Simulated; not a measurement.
**Band-structure calculation, with input and output: Li2S**

- system: Li2S (3 atoms in the cell)
- method: DFT, LDA, all-electron LAPW, scalar-relativistic, no spin polarisation

The structure derives from an entry of the Crystallography Open Database. Its volume is 1.06 times that of the source entry. It belongs to a series of runs on one base structure; here: volume scaled by 1.06. Figures and captions count atoms from 1; the log counts them from 0 in places.

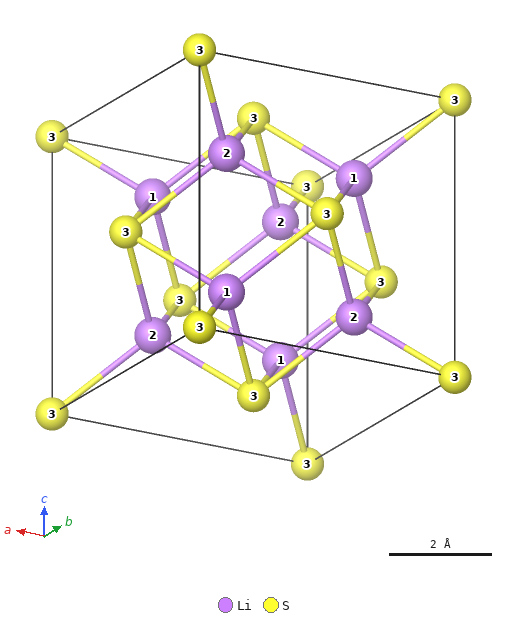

The structure (ball-and-stick view of the cell 4 times as large as that of the calculation, set on its symmetry axes, seen at an oblique angle; atoms are numbered from 1 in the order of the input). An atom can appear more than once, as a periodic image. Near neighbours in the periodic cell (some may lie outside the picture): Li has 4 S at 2.52 Å; S has 8 Li at 2.52 Å.

**The input**
```yaml
crystal:
  lattice:
    - [0.0, 2.9099749952, 2.9099749952]
    - [2.9099749952, 0.0, 2.9099749952]
    - [2.9099749952, 2.9099749952, 0.0]
  atoms:
    - { symbol: Li, position: [0.25, 0.25, 0.25] }
    - { symbol: Li, position: [0.75, 0.75, 0.75] }
    - { symbol: S, position: [0.0, 0.0, 0.0] }
kpoints:
  mp_grid: { grid: [7, 7, 7] }
  band_path:
    path:
      - [0.0, 0.0, 0.0]
      - [0.5, 0.0, 0.5]
      - [0.625, 0.25, 0.625]
      - [0.375, 0.375, 0.75]
      - [0.0, 0.0, 0.0]
      - [0.5, 0.5, 0.5]
      - [0.5, 0.25, 0.75]
      - [0.5, 0.0, 0.5]
    npoints: 5
scf:
  occupations: { method: fermi_dirac, width: 0.02 }
hamiltonian:
  xc: lda
  pseudopotentials: { kind: all_electron, lapw: { basis_error: 0.001 } }
output:
  forces: true
  stress: true
  eigenvalues: true
```

Run on 1 thread of Arm Neoverse V1, 112 GiB of memory available, shared host.

Launched with:
```bash
dft run input.yaml --threads 1 --pin off --max-ram 4096MiB --backend cpu --events-out ev --progress --plain --runs-dir out
```

**What the program printed**
```
LAPW: plane waves up to 6.475 Å⁻¹, error target 1.0e-3 eV per atom; small_component_spin mean_spin; Li in spheres of 1.128 Å, 3 of its electrons in bands, Dirac shells []; S in spheres of 1.392 Å, 14 of its electrons in bands, Dirac shells [] (how accurate: hamiltonian.pseudopotentials.lapw.basis_error, Limitations)
Engine: dft, aarch64-unknown-linux-gnu
Pseudopotentials: kind: all_electron
Pseudopotential: Li, LAPW, valence charge 3, lapw/all_electron/scalar/gaussian/Li, Koelling and Harmon's equation, gaussian nucleus
Pseudopotential: S, LAPW, valence charge 14, lapw/all_electron/scalar/gaussian/S, Koelling and Harmon's equation, gaussian nucleus
Functional definition: SPW92
  exchange = slater_x
  correlation = pw_c
Crystal: 3 atoms, lattice volume = 49.283 Å³
Basis set: ecut = 159.73824253978214 eV, 229 PW (Γ), exchange–correlation at level 2
Bands: 14, of which v1, the nominal top of the filled ones, is band 10 counted from 1 (9 counted from 0)
Symmetry: 48 space group operations
Space group: Fm-3m (ITA 225), of the structure as read, at distance tolerance 3.7e-5 Å
k-points: 20 of 343
Non-local potential: Li, projectors of the file, none
Non-local potential: S, projectors of the file, none
Initial density: superposition of atomic densities (chi_scale 0.1, normalization cell, long waves kept (reshape's long-wave potential 0.00 eV rms))
Initial wavefunctions: plane waves of lowest kinetic energy (no species holds an atomic orbital)
Functional: x = slater, c = lda
iter 1 solved again at ethr=4.35e-3 eV; its pass at ethr=1.00e-1 eV (dr2=8.71e-1 eV) is discarded
SCF iter   1: F=—  HF=-11237.985931 eV  |F-HF|=—  |Δ(HF+E_count)|=         —  Δρ=2.83e-2  dr2=8.71e-1  ethr=4.35e-3  ⟨swp⟩=2.0  Hψ=1989  notcnv=0
preconditioner: auto → none  [insulator: Δε(μ)=4.155 eV  Ē_g=10.993 eV  σ=0.020 eV  W_gap=1.00  n_scr=14 (ndim 8)  ℏωp=15.0 eV  f_vac=0.000  D(μ)=0.00/eV (n_scr^D=0)  ε∞_Penn≈2.9]
iter 2 solved again at ethr=1.02e-4 eV; its pass at ethr=4.35e-3 eV (dr2=2.05e-2 eV) is discarded
SCF iter   2: F=—  HF=-11237.676099 eV  |F-HF|=—  |Δ(HF+E_count)|=   3.10e-1  Δρ=5.53e-3  dr2=2.05e-2  ethr=1.02e-4  ⟨swp⟩=2.9  Hψ=1489  notcnv=0
SCF iter   3: F=—  HF=-11237.657419 eV  |F-HF|=—  |Δ(HF+E_count)|=   1.87e-2  Δρ=3.84e-3  dr2=1.54e-2  ethr=1.02e-4  ⟨swp⟩=2.1  Hψ=842  notcnv=0
SCF iter   4: F=—  HF=-11237.656377 eV  |F-HF|=—  |Δ(HF+E_count)|=   1.04e-3  Δρ=1.57e-3  dr2=2.60e-3  ethr=7.69e-5  ⟨swp⟩=2.0  Hψ=831  notcnv=0
SCF iter   5: F=—  HF=-11237.656154 eV  |F-HF|=—  |Δ(HF+E_count)|=   2.23e-4  Δρ=3.36e-4  dr2=1.19e-4  ethr=1.30e-5  ⟨swp⟩=2.0  Hψ=764  notcnv=0
SCF iter   6: F=—  HF=-11237.656150 eV  |F-HF|=—  |Δ(HF+E_count)|=   3.54e-6  Δρ=3.50e-5  dr2=1.29e-6  ethr=5.96e-7  ⟨swp⟩=2.0  Hψ=760  notcnv=0
SCF iter   7: F=-11237.656150 eV  HF=-11237.656150 eV  |F-HF|=1.47e-10  |Δ(HF+E_count)|=   1.81e-8  Δρ=1.65e-6  dr2=2.79e-9  ethr=6.43e-9  ⟨swp⟩=2.0  Hψ=760  notcnv=0
SCF 1 converged in 7 iterations: F = -11237.656150 eV  dr2 = 2.79e-9
```

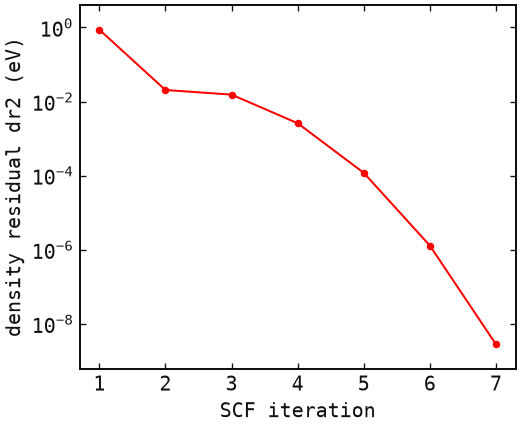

Convergence of the self-consistent field: density residual dr2 against the SCF iteration. The residual falls at every step.

```
NSCF: frozen V_eff on 36 k-points
SCF converged after 7 iterations
Free energy (F): -11237.656150 eV
Harris-Foulkes:  -11237.656150 eV  (|F-HF|=1.47e-10)
Internal energy: -11237.656150 eV  (E = F + TS)
E sigma→0 (E₀):  -11237.656150 eV
Fermi energy:    3.635266 eV
--- Per-component energies (eV) ---
  E_band       = -1454.980069
  E_kinetic    = 11265.735069
  E_xc         = -760.989939
  E_electrostatic = -21742.401280  (all electrons and nuclei)
  E_smearing   = -0.000000  (= −TS)
  E_closure    = 0.000000  (closes the sum)
  E_atoms      = -11224.764233  (free atoms, spherical and without spin; not in F)
  Σ components = -11237.656150   (vs F -11237.656150, Δ=0.00e0)
  Basis errors (estimates in eV, not in F): energy 4.3e-4 per atom: plane waves 4.0e-4 (2.2e-4 summed), levels above the bands 2.6e-149, relativity 7.7e-10, radial functions 3.4e-5, core shells 1.7e-15; eigenvalues (radial functions only) 7.6e-6; not estimated: angular momenta, meshes, grids; target (lapw.basis_error) 1.0e-3; muffin-tin radii Li 1.128 Å, S 1.392 Å
--- Forces (eV/Å), atoms counted from 1 ---
  atom   1  Li     0.00000000    -0.00000000    -0.00000000
  atom   2  Li     0.00000000     0.00000000    -0.00000000
  atom   3  S     -0.00000000     0.00000000     0.00000000
  max |Σ_I F_I| component: 2.54e-17 eV/Å
--- Stress (GPa, compression-positive) ---
       -4.719472      -0.000000       0.000000
       -0.000000      -4.719472      -0.000000
        0.000000      -0.000000      -4.719472
  P = ⅓ Tr σ = -4.7195 GPa (-47.195 kbar)
--- Band table (eV; the first three rows and the last of 20) ---
  k-point 0: bands = ["-200.3245", "-146.0162", "-146.0162", "-146.0162", "-41.3515", "-41.3140", "-8.8568", "1.9711", "1.9711", "1.9711", "5.7124", "7.9480", "7.9480", "7.9480"]
  k-point 1: bands = ["-200.3245", "-146.0162", "-146.0162", "-146.0162", "-41.3495", "-41.3157", "-8.7913", "1.2513", "1.8659", "1.8659", "6.2516", "8.2258", "8.2258", "8.3459"]
  k-point 2: bands = ["-200.3245", "-146.0162", "-146.0162", "-146.0162", "-41.3440", "-41.3206", "-8.6333", "0.0837", "1.6579", "1.6579", "7.0167", "8.4983", "8.4983", "9.1999"]
  k-point 19: bands = ["-200.3245", "-146.0162", "-146.0162", "-146.0162", "-41.3326", "-41.3311", "-8.3608", "0.0051", "0.1975", "0.6969", "7.0069", "8.9839", "10.3585", "10.8514"]
```

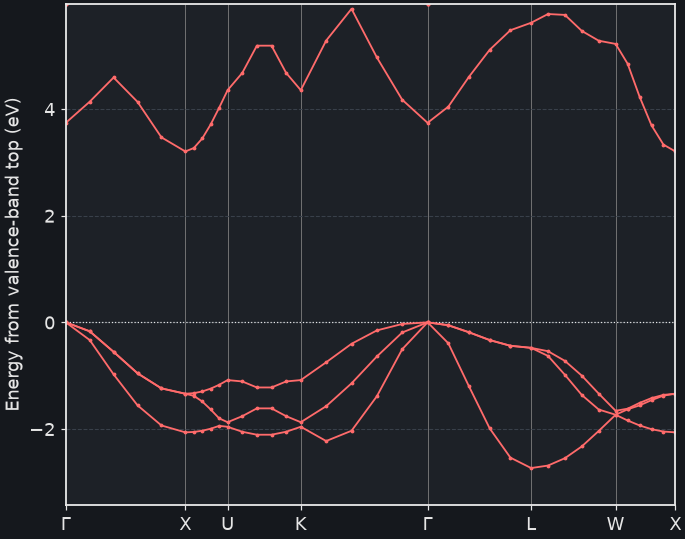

Band structure along Γ–X–U–K–Γ–L–W–X, with energies from the valence-band top. There is a gap of 3.20 eV on this path, indirect, from Γ to X.

**Key numbers**

- outcome: converged
- space group (tolerance 0.01 Å): Fm-3m (225)
- electrons in bands: 20
- free energy: −11237.6562 eV
- Fermi energy: 3.635 eV
- gap on the k-point mesh: 3.34 eV
- pressure: −4.72 GPa
- largest force (length of the vector): under 0.001 eV/Å
- wall time: 4.1 s
- peak memory: 0.22 GiB
